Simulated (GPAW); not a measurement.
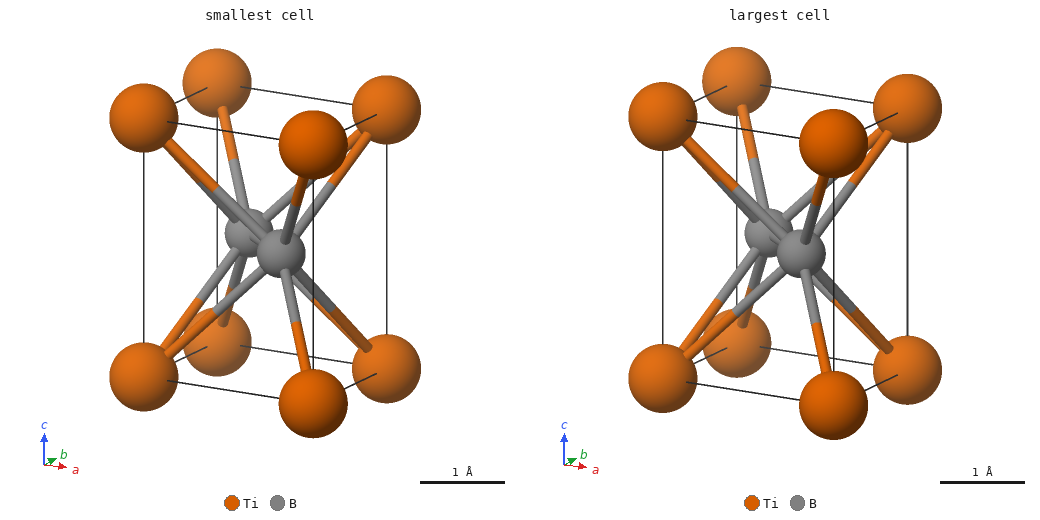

TiB₂, AlB₂ type, space group P6/mmm (No. 191), relaxed (cell and atoms, zero pressure) with five choices of dispersion term on top of PBEsol; the smallest and the largest of the relaxed conventional cells are drawn to one scale (sticks follow a distance rule). The start was a structure as deposited in the Crystallography Open Database.

Alike in all runs: GPAW 26.7.0; functional PBEsol; potentials PAW data sets generated in the run's folder for this functional; cutoff 800 eV; k mesh 7 × 7 × 6 on the run's cell of 3 atoms; occupations fermi-dirac, width 0.05 eV; no spin polarisation; no spin-orbit coupling. All runs are metallic.

| level | volume (Å³/atom) | a (Å) | c (Å) |
| --- | --- | --- | --- |
| D3 | 8.24 | 3.004 | 3.163 |
| D4 | 8.25 | 3.008 | 3.158 |
| D3(BJ) | 8.16 | 2.996 | 3.149 |
| D3(BJ)-ATM | ? | ? | ? |
| none | 8.39 | 3.020 | 3.185 |

**What does D3(BJ)-ATM give?**

Volume 8.22 Å³/atom; a 3.002 Å; c 3.159 Å. That is between D3(BJ) and D3 in volume.

**Order the levels by the relaxed volume, smallest first.**

D3(BJ) (8.16 Å³/atom), D3(BJ)-ATM (8.22 Å³/atom), D3 (8.24 Å³/atom), D4 (8.25 Å³/atom), none (8.39 Å³/atom). Rows within a few tenths of a per cent can't be told apart.

Caveat: the grids may change between steps; pairwise dispersion terms can overbind metals strongly.

Cost: 5 timed runs behind this (inputs of 3 atoms) needed 35 to 81 s of wall time each (median 47 s), on one thread of Intel Xeon 6975P-C (Granite Rapids). Of these: PBEsol cell relaxation, 35 s; PBEsol+D3(BJ) cell relaxation, 46 s; PBEsol+D3 cell relaxation, 47 s; PBEsol+D4 cell relaxation, 81 s. This isn't a like-for-like benchmark. The hosts were shared with other jobs.
